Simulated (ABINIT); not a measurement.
This input was run:

```
ndtset 2

pp_dirpath "./"
pseudos "Te.LDA_PW-JTH.xml, Ge.LDA_PW-JTH.xml, Ga.LDA_PW-JTH.xml"

acell 3*1.0
rprim
     3.8476383796     2.2214350542    22.6859887479
    -3.8476383796     2.2214350542    22.6859887479
     0.0000000000    -4.4428701085    22.6859887479
ntypat 3
znucl 52 32 31
natom 6
typat 1 1 2 2 3 3
xcart
     0.0000000000     0.0000000000    31.9222005126
     0.0000000000     0.0000000000     4.0925242440
     0.0000000000     0.0000000000    24.4094525771
     0.0000000000     0.0000000000    11.6052721795
     0.0000000000     0.0000000000    26.8456290171
     0.0000000000     0.0000000000     9.1690957395 Angstrom

ecut 22.0
pawecutdg 44.0

ixc 7

occopt 3
tsmear 0.05 eV

nstep 100

iomode 3
prtwf 0
prteig 0
prtebands 0
enunit 1
prtden1 1
prtvha1 1
prtvclmb1 1
prtpot1 1

kptopt1 1
ngkpt1 6 6 6
nshiftk1 1
shiftk1 0.0 0.0 0.0
nband1 40
tolvrs1 1.0e-9

iscf2 -2
getden2 1
nband2 46
nbdbuf2 4
tolwfr2 1.0e-11
kptopt2 -2
ndivsm2 8
prteig2 1
kptbounds2
     0.0000000000     0.0000000000     0.0000000000
     0.5000000000     0.0000000000     0.0000000000
     0.5000000000     0.1730590168    -0.1730590168
```

System: GaGeTe, space group R-3m, 6 atoms in the primitive cell.

Computed with ABINIT 10.8.3 (patched build): LDA, JTH PAW LDA v2.0, no spin polarisation, no spin-orbit coupling, 6×6×6 k mesh, 599 eV cutoff, Fermi-Dirac smearing of 0.05 eV.

What will the band structure look like? The path is Γ–L–B1.

A semiconductor. The gap along this path is 0.96 eV and direct: both edges lie at Γ. Points of the k mesh off the path narrow it to 0.10 eV. Two bands meet at the valence-band top at Γ: it is doubly degenerate (spin aside). The top valence band spans 1.5 eV and the lowest conduction band 1.1 eV. The direct gaps are 3.52 eV at B1, 0.96 eV at Γ and 2.60 eV at L.

Spin-orbit coupling is left out, which matters for Te and Ge and can close so small a gap. LDA, GGA and most meta-GGA functionals understate gaps. The cell is a database's computed one. In reduced coordinates of the cell that was run, L is (0.5, 0, 0) and B1 is (0.5, 0.173, −0.173).

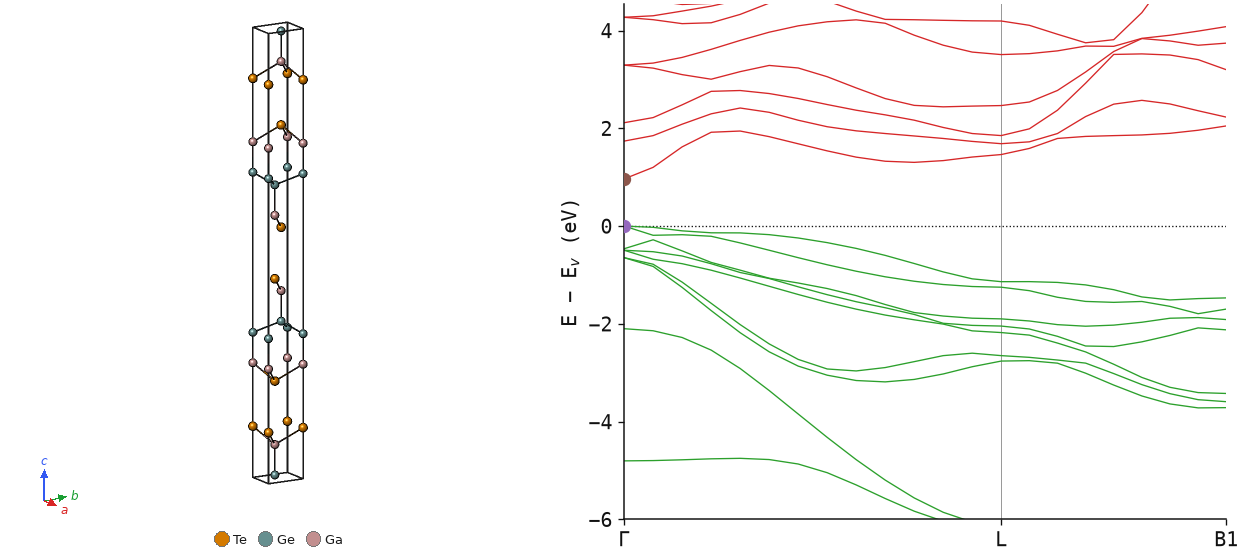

Band structure, beside the structure. Energies are counted from the top of the valence band.

Run time: the LDA band structure behind this (6 atoms in its input) took 45 min (wall time) on one thread of Arm Neoverse V2. The command was `abinit run.abi > log 2>&1`. The host was shared with other jobs, which can slow a run.
